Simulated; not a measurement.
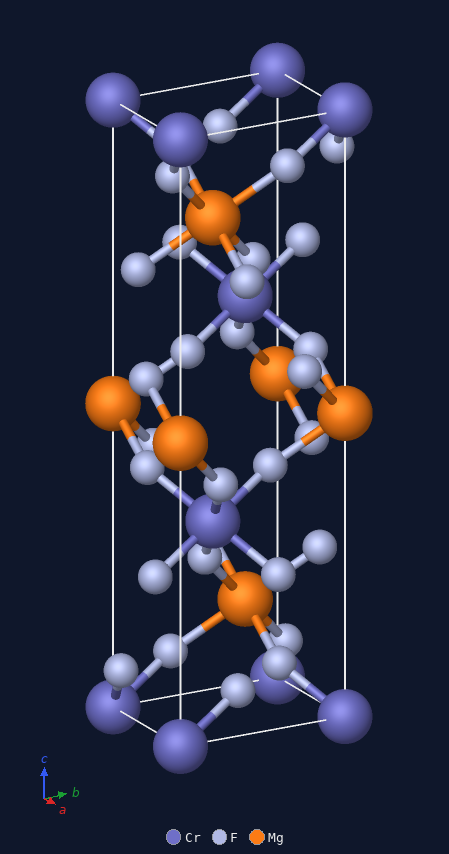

Drawn in the ball-and-stick manner and seen slightly off an axis. The edges of the conventional unit cell are marked.

The cell is given by a = 5.04 Å, b = 5.04 Å, c = 13.01 Å, α = 90.00°, β = 90.00°, γ = 120.00°.

The composition is MgCrF6.

Question: What kind of lattice is this?

Answer: Rhombohedral (trigonal R) lattice; the crystal system is trigonal.

Question: What is F bonded to?

Answer: Each F has one Cr and one Mg in a bent arrangement (about 1.8 Å to Cr, 1.9 Å to Mg).

Question: How far does the bonding extend?

Answer: The bonds build a three-dimensional framework.

Where the cell comes from: a structure as deposited in the Crystallography Open Database, scaled to 96.9 % of the listed volume. No relaxation was applied. It went into a calculation with the program.

Cost: the run behind this (8 atoms in its input) took 1.9 min (wall time) on one thread (processor not recorded). The program was a development build.
